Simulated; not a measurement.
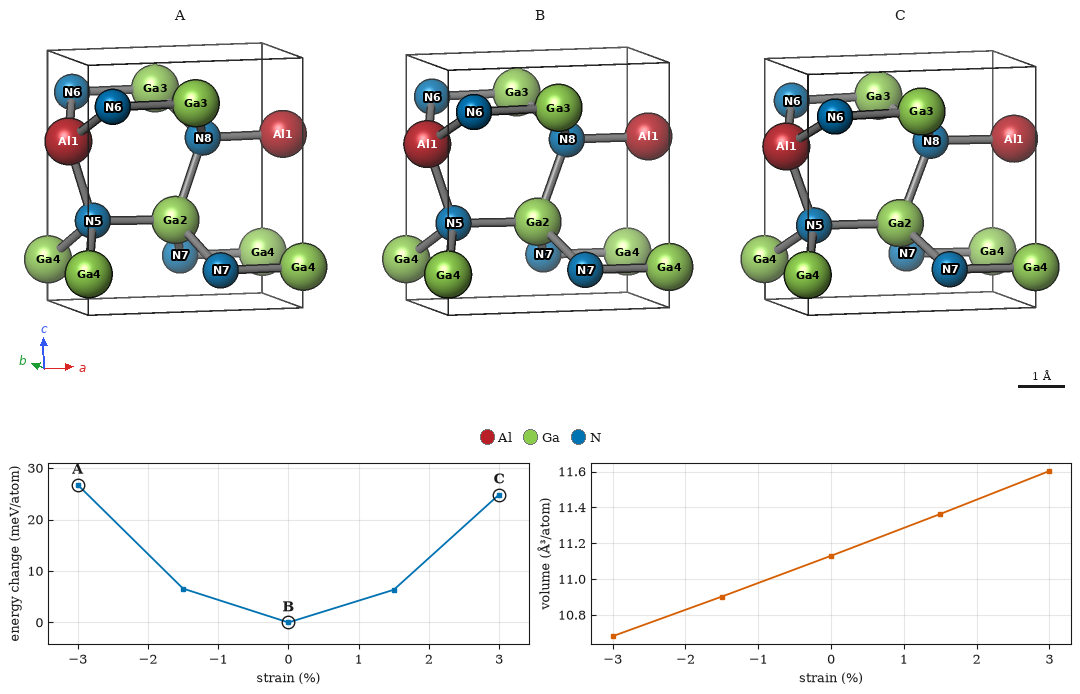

Members of a series of calculations on solid AlGa3N4 (set up in Pm), marked on the first curve. Style: ball-and-stick. Shown: the cell of the calculation, from a free direction.

Computed with an electronic-structure code, DFT r2SCAN, scalar-relativistic, plane waves, PAW. (plane-wave cutoff 500 eV; k-point mesh 6 × 8 × 4; occupations gaussian; smearing width 0.02 eV; no spin polarisation)

### Describe the series.

Biaxial strain in the a–b plane, c and atoms relaxed. A (strain −3.0 %): energy change 26.7 meV/atom, volume 10.68 Å³ per atom. B (strain 0.0 %): energy change 0.0 meV/atom, volume 11.13 Å³ per atom. C (strain 3.0 %): energy change 24.9 meV/atom, volume 11.60 Å³ per atom. The rest compares A with C. Cell: a 4.985 → 5.293 Å (+6.2 %), b 3.069 → 3.258 Å (+6.2 %), c 5.586 → 5.382 Å (−3.7 %). Volume +8.6 %. Near-neighbour distances before and after: Ga–N 1.919 → 1.947 to 2.009 Å, Al–N 1.861 → 1.937 Å, Al–N 1.876 → 1.899 to 1.932 Å.

Wall-clock times with 8 atoms in the input, where recorded: r2SCAN single point, 22 s; r2SCAN cell relaxation (4 runs), 98 s to 2.7 min each. They ran on 2 threads of Intel Xeon Platinum 8375C (Ice Lake). Each time covers all that its run computed. The hosts were shared, and the program was a development build.
